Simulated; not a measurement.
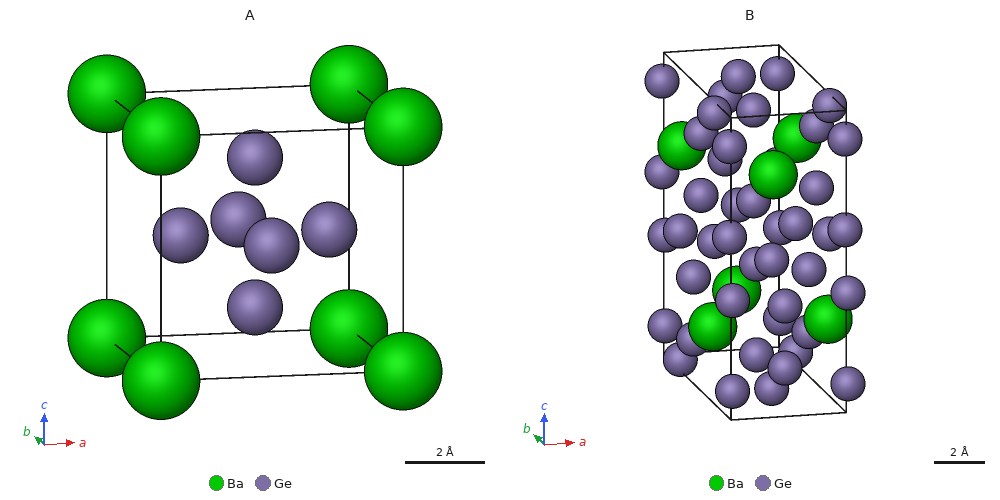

Two structures of BaGe₆, each relaxed to rest (conventional cells in solid outline, small ones repeated, not to one scale). Method: DFT PBE, scalar-relativistic, plane waves, PAW, without spin polarisation.

State the structure in each panel.

A: 7 atoms a cell on a primitive cubic lattice, Pm-3m. B: 28 atoms a cell on a base-centred orthorhombic lattice, Cmcm.

Which form lies lower?

B is lower, by 544 meV/atom at this level of theory (energies at zero smearing). Volumes: A 35.5, B 23.8 Å³/atom.

One or both may be structure types tried for this composition rather than known phases.

Run times: of two timed runs behind this (PBE cell relaxation), the shorter took 1.7 min of wall time and the longer 24 min, on one thread of Arm Neoverse N1 or Arm Neoverse V1. Shared hosts; development build.
